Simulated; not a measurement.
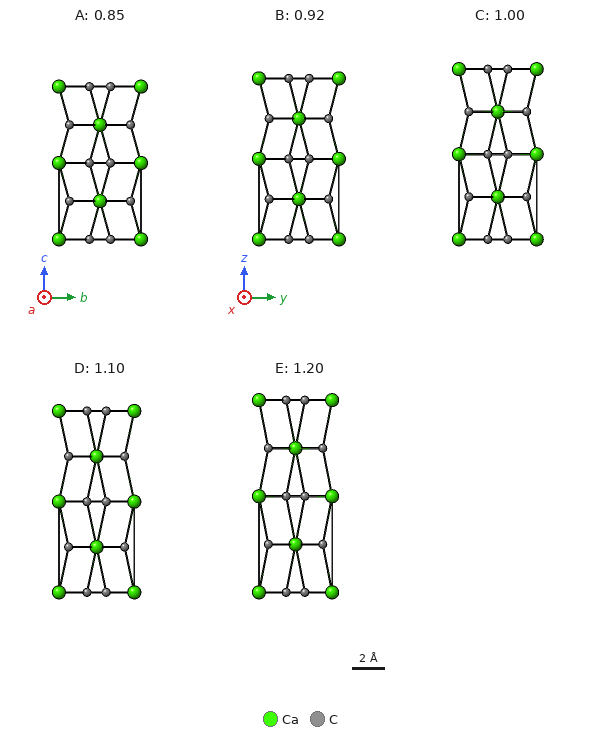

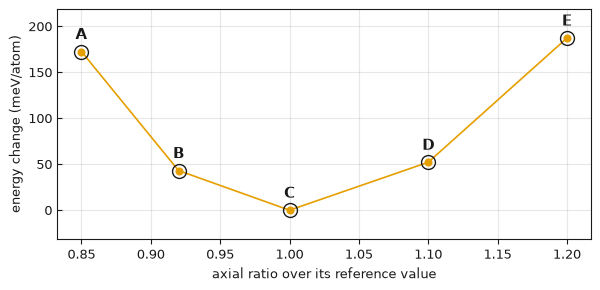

A crystal of CaC₂ (Immm): the ratio of the cell's length along z to its lengths across, counted as 1 for the reference, is changed at fixed volume (a c/a path), with the atoms kept at their fractional coordinates. x, y and z are the Cartesian axes of the input. The lettered frames are marked on the plot. The picture is a ball-and-stick view of the conventional cell (2 times the calculation's cell), repeated 2 × 1 × 2 with one cell outlined, seen along the a axis. Lengths and directions refer to the drawn axes.

Theory: DFT r2SCAN, scalar-relativistic, plane waves, PAW. (plane-wave cutoff 500 eV; k-point mesh 8 × 8 × 8; occupations gaussian; smearing width 0.05 eV; no spin polarisation). Energies (free energies at the smearing named) are counted from the relaxed crystal.

What does the scan show?

Of the computed points the lowest is at the relative ratio 1.00, 0.0 meV/atom. At the ends of the scan the energy is 172.7 meV/atom (0.85) and 187.3 meV/atom (1.20). The distortion keeps the space group Immm. At the relative ratio 1.20 the cell of the drawing goes a 3.778 → 3.555 Å, b 4.871 → 4.584 Å, c 5.330 → 6.019 Å.

The computed points:

```
axial ratio over its reference value  energy change (meV/atom)
                                0.85                     172.7
                                0.92                      43.1
                                1.00                       0.0
                                1.10                      52.2
                                1.20                     187.3
```

Run times: 5 of the runs behind this (r2SCAN single point; inputs of 3 atoms) needed 8.4 to 13 s of wall time each (median 11 s), on one thread (processor not recorded). The program was a development build.
